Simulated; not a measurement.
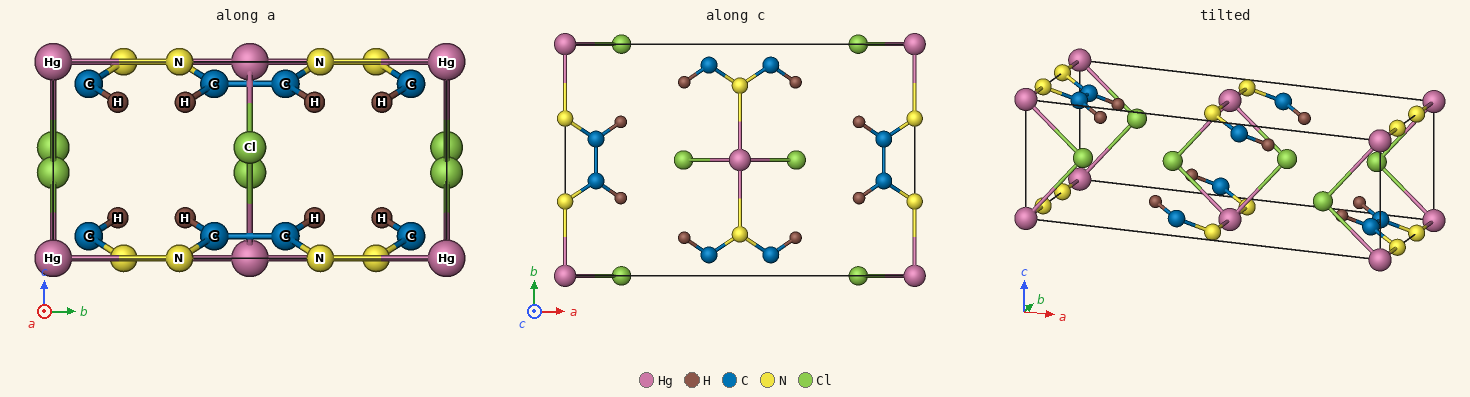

Figure: ball-and-stick view along the a axis, along the c axis and slightly off an axis. The conventional unit cell is outlined; an atom on or near a face, edge or corner is repeated at each equivalent position.

The box has a = 11.68 Å, b = 7.71 Å, c = 3.87 Å, α = 90.00°, β = 94.44°, γ = 90.00°.

Sticks mark C–C up to 1.76 Å, C–H up to 1.37 Å, C–N up to 1.71 Å, Cl–Hg up to 3.04 Å, Hg–N up to 2.64 Å (cut-off distances).

**Which compound is drawn?**

HgH₄C₄N₂Cl₂. The cell holds 2 Hg, 8 H, 8 C, 4 N, 4 Cl, counting shared atoms by their share.

**What lattice type does the structure have?**

Base-centred monoclinic.

**Is the bonded network molecular, chain-like, layered or three-dimensional?**

The bonds build HgH4C4N2Cl2 layers parallel to (100).

Origin of the cell: a measured structure from the Crystallography Open Database. It is drawn as it came out of a relaxation with DFT PBE+D3(BJ), scalar-relativistic, plane waves, PAW.

Cost: the PBE+D3(BJ) cell relaxation behind this (13 atoms in its input) took 2.1 min of wall time on 2 threads of Arm Neoverse N1, with a peak memory of 0.58 GiB. The host was shared with other jobs. The program was a development build.
